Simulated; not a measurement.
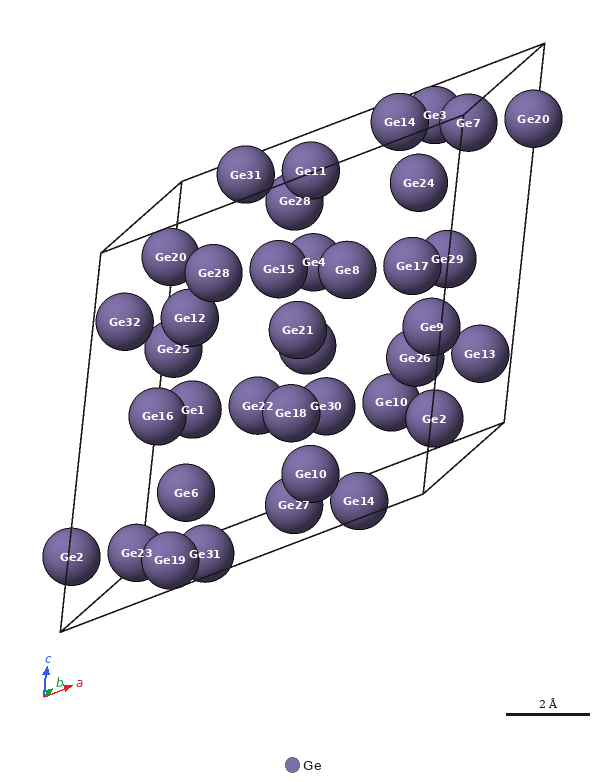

The structure as given in the input (spheres-only view of the cell of the calculation, seen slightly off an axis; atoms are numbered from 1 in the order of the input). An atom can appear more than once, as a periodic image.

# Two runs on Ge

System: Ge (32 atoms in the cell).
Method of run A: DFT PBEsol, scalar-relativistic, plane waves, PAW, no spin polarisation.

The structure derives from a Materials Project entry. Text and figures count atoms from 1; the logs count them from 0 in places.

### The input, run A
```yaml
crystal:
  lattice:
    - [6.9393261948, 0.0, -6.9393261948]
    - [6.9393261948, -6.9393261948, 0.0]
    - [0.0, -6.9393261948, -6.9393261948]
  atoms:
    - { symbol: Ge, position: [0.2218788819, 0.4260403727, 0.4260403727] }
    - { symbol: Ge, position: [0.9718788819, 0.1760403727, 0.1760403727] }
    - { symbol: Ge, position: [0.7218788819, 0.9260403727, 0.9260403727] }
    - { symbol: Ge, position: [0.4718788819, 0.6760403727, 0.6760403727] }
    - { symbol: Ge, position: [0.4260403727, 0.9260403727, 0.4260403727] }
    - { symbol: Ge, position: [0.1760403727, 0.6760403727, 0.1760403727] }
    - { symbol: Ge, position: [0.9260403727, 0.4260403727, 0.9260403727] }
    - { symbol: Ge, position: [0.6760403727, 0.1760403727, 0.6760403727] }
    - { symbol: Ge, position: [0.9260403727, 0.2218788819, 0.4260403727] }
    - { symbol: Ge, position: [0.6760403727, 0.9718788819, 0.1760403727] }
    - { symbol: Ge, position: [0.4260403727, 0.7218788819, 0.9260403727] }
    - { symbol: Ge, position: [0.1760403727, 0.4718788819, 0.6760403727] }
    - { symbol: Ge, position: [0.9260403727, 0.9260403727, 0.2218788819] }
    - { symbol: Ge, position: [0.6760403727, 0.6760403727, 0.9718788819] }
    - { symbol: Ge, position: [0.4260403727, 0.4260403727, 0.7218788819] }
    - { symbol: Ge, position: [0.1760403727, 0.1760403727, 0.4718788819] }
    - { symbol: Ge, position: [0.7781211181, 0.5739596273, 0.5739596273] }
    - { symbol: Ge, position: [0.5281211181, 0.3239596273, 0.3239596273] }
    - { symbol: Ge, position: [0.2781211181, 0.0739596273, 0.0739596273] }
    - { symbol: Ge, position: [0.0281211181, 0.8239596273, 0.8239596273] }
    - { symbol: Ge, position: [0.5739596273, 0.0739596273, 0.5739596273] }
    - { symbol: Ge, position: [0.3239596273, 0.8239596273, 0.3239596273] }
    - { symbol: Ge, position: [0.0739596273, 0.5739596273, 0.0739596273] }
    - { symbol: Ge, position: [0.8239596273, 0.3239596273, 0.8239596273] }
    - { symbol: Ge, position: [0.0739596273, 0.7781211181, 0.5739596273] }
    - { symbol: Ge, position: [0.8239596273, 0.5281211181, 0.3239596273] }
    - { symbol: Ge, position: [0.5739596273, 0.2781211181, 0.0739596273] }
    - { symbol: Ge, position: [0.3239596273, 0.0281211181, 0.8239596273] }
    - { symbol: Ge, position: [0.8239596273, 0.8239596273, 0.5281211181] }
    - { symbol: Ge, position: [0.5739596273, 0.5739596273, 0.2781211181] }
    - { symbol: Ge, position: [0.3239596273, 0.3239596273, 0.0281211181] }
    - { symbol: Ge, position: [0.0739596273, 0.0739596273, 0.7781211181] }
basis:
  ecutwfc: 420
kpoints:
  mp_grid: { grid: [2, 2, 2], shift: [0.5, 0.5, 0.5] }
hamiltonian:
  xc: pbesol
scf:
  occupations: { method: fermi_dirac, width: 0.1034 }
output:
  forces: true
  stress: true
  eigenvalues: true
```

Command:
```bash
dft run input.yaml --threads 4 --pin off --max-ram 9216MiB --backend cpu --events-out ev --progress --plain --runs-dir out
```

Hardware: 4 threads of Intel Xeon @ 2.50GHz (Skylake/Cascade Lake), 189 GiB of memory available, shared host.

### Output, shortened to warnings, some set-up lines, iterations and results (run A)
```
Warning: crystal.symmetry: narrowed to the stabiliser of the k-point mesh — unitary ops 96 → 24; excluded 72 operations that carry a point of the 2×2×2 mesh (shift [0.5, 0.5, 0.5]) off the mesh (the run samples exactly the mesh kpoints.mp_grid names, as under crystal.symmetry.detect: false, and its converged state has the mesh's symmetry, not the crystal's; ε∞, the Born charges and the force …
Basis set: ecut = 420 eV, 13107 PW (Γ), exchange–correlation on 144×144×144 points (8 copies of the dense FFT grid, shifted against one another)
Symmetry: 24 space group operations
k-points: 2 of 8
Initial density: superposition of atomic densities (neutral atoms: chi_scale 0, normalization atom), corrected by the library's trained network
[...]
SCF iter   1: F=—  HF=-136108.432119 eV  |F-HF|=—  |Δ(HF+E_count)|=         —  Δρ=2.27e-3  dr2=2.77e-2  ethr=1.77e-3  ⟨swp⟩=5.0  Hψ=1800  notcnv=0  defer=17
SCF iter   2: F=—  HF=-136108.407409 eV  |F-HF|=—  |Δ(HF+E_count)|=   2.47e-2  Δρ=1.39e-3  dr2=9.46e-3  ethr=6.18e-6  ⟨swp⟩=2.0  Hψ=1068  notcnv=0  defer=19
SCF iter   3: F=—  HF=-136108.407511 eV  |F-HF|=—  |Δ(HF+E_count)|=   1.02e-4  Δρ=5.01e-4  dr2=7.51e-4  ethr=2.11e-6  ⟨swp⟩=2.0  Hψ=949  notcnv=0  defer=4
SCF iter   4: F=—  HF=-136108.406382 eV  |F-HF|=—  |Δ(HF+E_count)|=   1.13e-3  Δρ=7.76e-5  dr2=5.27e-5  ethr=1.68e-7  ⟨swp⟩=2.0  Hψ=950  notcnv=0  defer=4
SCF iter   5: F=—  HF=-136108.406523 eV  |F-HF|=—  |Δ(HF+E_count)|=   1.41e-4  Δρ=4.24e-5  dr2=8.46e-6  ethr=1.18e-8  ⟨swp⟩=2.0  Hψ=950  notcnv=0  defer=4
SCF iter   6: F=—  HF=-136108.406539 eV  |F-HF|=—  |Δ(HF+E_count)|=   1.57e-5  Δρ=2.78e-5  dr2=2.30e-6  ethr=1.89e-9  ⟨swp⟩=2.0  Hψ=939  notcnv=0  defer=4
SCF iter   7: F=—  HF=-136108.406538 eV  |F-HF|=—  |Δ(HF+E_count)|=   1.19e-6  Δρ=9.77e-6  dr2=3.02e-7  ethr=5.12e-10  ⟨swp⟩=2.0  Hψ=821  notcnv=0  defer=4
SCF iter   8: F=-136108.406538 eV  HF=-136108.406538 eV  |F-HF|=1.35e-7  |Δ(HF+E_count)|=   2.61e-7  Δρ=4.15e-6  dr2=5.05e-8  ethr=2.23e-11  ⟨swp⟩=8.5  Hψ=1796  notcnv=0
SCF 1 converged in 8 iterations: F = -136108.406538 eV  dr2 = 5.05e-8
SCF converged after 8 iterations
Free energy (F): -136108.406538 eV
Harris-Foulkes:  -136108.406538 eV  (|F-HF|=1.35e-7)
Internal energy: -136108.136401 eV  (E = F + TS)
E sigma→0 (E₀):  -136108.271469 eV
Entropy (-TS):   -0.270137 eV (-8.442 meV/atom)
Fermi energy:    9.457038 eV
--- Per-component energies (eV) ---
  E_band       = -4389.952350
  E_kinetic    = 3563.353035
  E_local      = -74821.809124  (includes V_loc(G=0)·N_el)
  E_nonlocal   = 13426.639529
  E_hartree    = 32752.273225
  E_xc         = -2399.798670
  E_vxc        = -2071.985353  (∫ρ·V_xc dr)
  E_paw        = -63313.033163  (= ΣΔE_a)
  E_vpaw       = -9990.631278  (= ΣTr[D̂ρ^β])
  E_aug_tail   = 0.009035  (compensation charges beyond the density's cutoff)
  E_ewald      = -45345.144226
  E_core_change = 29.373959  (= ΣΔE_core)
  E_smearing   = -0.270137  (= −TS)
  E_closure    = 0.000000  (closes the sum)
  Σ components = -136108.406538   (vs F -136108.406538, Δ=0.00e0)
--- Forces (eV/Å), atoms counted from 1 ---
  atom   1  Ge    -0.04380455    -0.00358189    -0.00890042
  atom   2  Ge    -0.04380455    -0.00358189    -0.00890042
  atom   3  Ge    -0.04380455    -0.00358189    -0.00890042
  atom   4  Ge    -0.04380455    -0.00358189    -0.00890042
  atom   5  Ge     0.01320597    -0.01320597    -0.01320597
  atom   6  Ge     0.01320597    -0.01320597    -0.01320597
  atom   7  Ge     0.01320597    -0.01320597    -0.01320597
  atom   8  Ge     0.01320597    -0.01320597    -0.01320597
  atom   9  Ge     0.00890042     0.04380455    -0.00358189
  atom  10  Ge     0.00890042     0.04380455    -0.00358189
  atom  11  Ge     0.00890042     0.04380455    -0.00358189
  atom  12  Ge     0.00890042     0.04380455    -0.00358189
  atom  13  Ge     0.00358189    -0.00890042     0.04380455
  atom  14  Ge     0.00358189    -0.00890042     0.04380455
  atom  15  Ge     0.00358189    -0.00890042     0.04380455
  atom  16  Ge     0.00358189    -0.00890042     0.04380455
  atom  17  Ge     0.04380455     0.00358189     0.00890042
  atom  18  Ge     0.04380455     0.00358189     0.00890042
  atom  19  Ge     0.04380455     0.00358189     0.00890042
  atom  20  Ge     0.04380455     0.00358189     0.00890042
  atom  21  Ge    -0.01320597     0.01320597     0.01320597
  atom  22  Ge    -0.01320597     0.01320597     0.01320597
  atom  23  Ge    -0.01320597     0.01320597     0.01320597
  atom  24  Ge    -0.01320597     0.01320597     0.01320597
  atom  25  Ge    -0.00890042    -0.04380455     0.00358189
  atom  26  Ge    -0.00890042    -0.04380455     0.00358189
  atom  27  Ge    -0.00890042    -0.04380455     0.00358189
  atom  28  Ge    -0.00890042    -0.04380455     0.00358189
  atom  29  Ge    -0.00358189     0.00890042    -0.04380455
[...]
```

Run B used a changed input.

### The two runs side by side

```csv
quantity,run A,run B
outcome,converged,converged
free energy per atom (eV),−4253.3877,−4253.3838
"energy per atom, smearing taken to zero (eV)",−4253.3835,−4253.3821
pressure (GPa),−0.02,−0.06
largest force (eV/Å),0.045,0.041
SCF iterations,8,9
irreducible k-points,2,2
plane waves at Γ,13107,13107
wall time (shared host),16 s,15 s
```

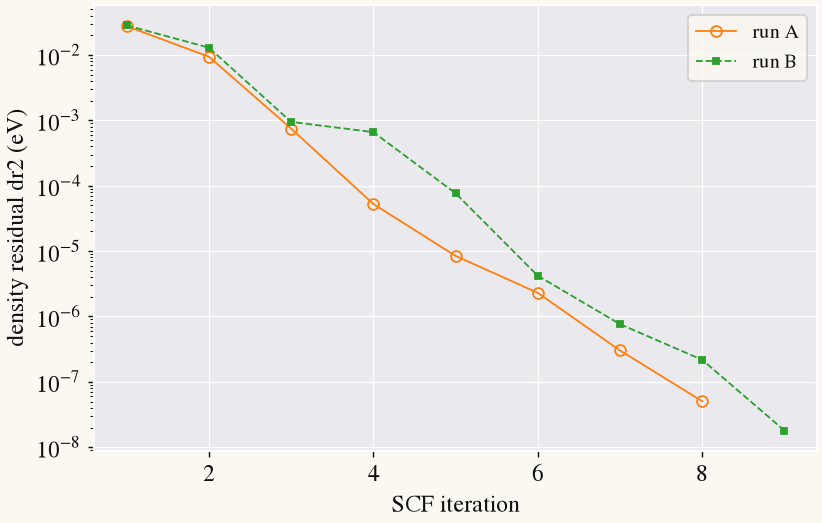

Convergence of the two runs: density residual dr2 against the SCF iteration. Run A takes 8 iterations in all, and run B takes 9.

Which change of the input explains these differences?

The change (lines with − go, lines with + come):
```diff
-  occupations: { method: fermi_dirac, width: 0.1034 }
+  occupations: { method: fermi_dirac, width: 0.05 }
```

The energy of run B (smearing taken to zero) is 1.4 meV per atom higher, which measures how much it depends on this numerical setting. The free energy holds the term −TS of the smearing, so it falls as the width grows. The SCF takes 9 iterations against 8.

### Output, shortened to warnings, some set-up lines, iterations and results (run B)
```
Warning: crystal.symmetry: narrowed to the stabiliser of the k-point mesh — unitary ops 96 → 24; excluded 72 operations that carry a point of the 2×2×2 mesh (shift [0.5, 0.5, 0.5]) off the mesh (the run samples exactly the mesh kpoints.mp_grid names, as under crystal.symmetry.detect: false, and its converged state has the mesh's symmetry, not the crystal's; ε∞, the Born charges and the force …
Basis set: ecut = 420 eV, 13107 PW (Γ), exchange–correlation on 144×144×144 points (8 copies of the dense FFT grid, shifted against one another)
Symmetry: 24 space group operations
k-points: 2 of 8
Initial density: superposition of atomic densities (neutral atoms: chi_scale 0, normalization atom), corrected by the library's trained network
[...]
SCF iter   1: F=—  HF=-136108.306855 eV  |F-HF|=—  |Δ(HF+E_count)|=         —  Δρ=2.22e-3  dr2=2.85e-2  ethr=1.77e-3  ⟨swp⟩=6.0  Hψ=1912  notcnv=0
SCF iter   2: F=—  HF=-136108.282338 eV  |F-HF|=—  |Δ(HF+E_count)|=   2.45e-2  Δρ=1.48e-3  dr2=1.30e-2  ethr=6.36e-6  ⟨swp⟩=2.0  Hψ=1068  notcnv=0  defer=11
SCF iter   3: F=—  HF=-136108.281215 eV  |F-HF|=—  |Δ(HF+E_count)|=   1.12e-3  Δρ=5.28e-4  dr2=9.51e-4  ethr=2.91e-6  ⟨swp⟩=2.0  Hψ=925  notcnv=0  defer=11
SCF iter   4: F=—  HF=-136108.280878 eV  |F-HF|=—  |Δ(HF+E_count)|=   3.37e-4  Δρ=3.42e-4  dr2=6.62e-4  ethr=2.12e-7  ⟨swp⟩=2.0  Hψ=927  notcnv=0  defer=11
SCF iter   5: F=—  HF=-136108.280133 eV  |F-HF|=—  |Δ(HF+E_count)|=   7.45e-4  Δρ=8.18e-5  dr2=7.68e-5  ethr=1.48e-7  ⟨swp⟩=2.0  Hψ=925  notcnv=0  defer=11
SCF iter   6: F=—  HF=-136108.280330 eV  |F-HF|=—  |Δ(HF+E_count)|=   1.97e-4  Δρ=2.08e-5  dr2=4.20e-6  ethr=1.71e-8  ⟨swp⟩=2.0  Hψ=927  notcnv=0  defer=11
SCF iter   7: F=—  HF=-136108.280330 eV  |F-HF|=—  |Δ(HF+E_count)|=   1.12e-7  Δρ=1.33e-5  dr2=7.63e-7  ethr=9.39e-10  ⟨swp⟩=2.0  Hψ=928  notcnv=0  defer=11
SCF iter   8: F=—  HF=-136108.280329 eV  |F-HF|=—  |Δ(HF+E_count)|=   6.44e-7  Δρ=6.66e-6  dr2=2.17e-7  ethr=1.70e-10  ⟨swp⟩=2.0  Hψ=925  notcnv=0  defer=11
SCF iter   9: F=-136108.280329 eV  HF=-136108.280329 eV  |F-HF|=1.35e-8  |Δ(HF+E_count)|=   1.47e-7  Δρ=1.34e-6  dr2=1.80e-8  ethr=2.23e-11  ⟨swp⟩=8.0  Hψ=2197  notcnv=0
SCF 1 converged in 9 iterations: F = -136108.280329 eV  dr2 = 1.80e-8
SCF converged after 9 iterations
Free energy (F): -136108.280329 eV
Harris-Foulkes:  -136108.280329 eV  (|F-HF|=1.35e-8)
Internal energy: -136108.175365 eV  (E = F + TS)
E sigma→0 (E₀):  -136108.227847 eV
Entropy (-TS):   -0.104964 eV (-3.280 meV/atom)
Fermi energy:    9.528508 eV
--- Per-component energies (eV) ---
  E_band       = -4389.069817
  E_kinetic    = 3563.502872
  E_local      = -74823.449618  (includes V_loc(G=0)·N_el)
  E_nonlocal   = 13427.304797
  E_hartree    = 32753.813987
  E_xc         = -2399.719758
  E_vxc        = -2071.918496  (∫ρ·V_xc dr)
  E_paw        = -63313.866414  (= ΣΔE_a)
  E_vpaw       = -9992.123831  (= ΣTr[D̂ρ^β])
  E_aug_tail   = 0.009035  (compensation charges beyond the density's cutoff)
  E_ewald      = -45345.144226
  E_core_change = 29.373959  (= ΣΔE_core)
  E_smearing   = -0.104964  (= −TS)
  E_closure    = -0.000000  (closes the sum)
  Σ components = -136108.280329   (vs F -136108.280329, Δ=0.00e0)
--- Forces (eV/Å), atoms counted from 1 ---
  atom   1  Ge    -0.02499547     0.01756031    -0.02746881
  atom   2  Ge    -0.02499547     0.01756031    -0.02746881
  atom   3  Ge    -0.02499547     0.01756031    -0.02746881
  atom   4  Ge    -0.02499547     0.01756031    -0.02746881
  atom   5  Ge     0.01223103    -0.01223103    -0.01223103
  atom   6  Ge     0.01223103    -0.01223103    -0.01223103
  atom   7  Ge     0.01223103    -0.01223103    -0.01223103
  atom   8  Ge     0.01223103    -0.01223103    -0.01223103
  atom   9  Ge     0.02746881     0.02499547     0.01756031
  atom  10  Ge     0.02746881     0.02499547     0.01756031
  atom  11  Ge     0.02746881     0.02499547     0.01756031
  atom  12  Ge     0.02746881     0.02499547     0.01756031
  atom  13  Ge    -0.01756031    -0.02746881     0.02499547
  atom  14  Ge    -0.01756031    -0.02746881     0.02499547
  atom  15  Ge    -0.01756031    -0.02746881     0.02499547
  atom  16  Ge    -0.01756031    -0.02746881     0.02499547
  atom  17  Ge     0.02499547    -0.01756031     0.02746881
  atom  18  Ge     0.02499547    -0.01756031     0.02746881
  atom  19  Ge     0.02499547    -0.01756031     0.02746881
  atom  20  Ge     0.02499547    -0.01756031     0.02746881
  atom  21  Ge    -0.01223103     0.01223103     0.01223103
  atom  22  Ge    -0.01223103     0.01223103     0.01223103
  atom  23  Ge    -0.01223103     0.01223103     0.01223103
  atom  24  Ge    -0.01223103     0.01223103     0.01223103
  atom  25  Ge    -0.02746881    -0.02499547    -0.01756031
  atom  26  Ge    -0.02746881    -0.02499547    -0.01756031
  atom  27  Ge    -0.02746881    -0.02499547    -0.01756031
  atom  28  Ge    -0.02746881    -0.02499547    -0.01756031
  atom  29  Ge     0.01756031     0.02746881    -0.02499547
[...]
```

For both runs: Warnings: the k-point mesh lowers the symmetry that the run can use.
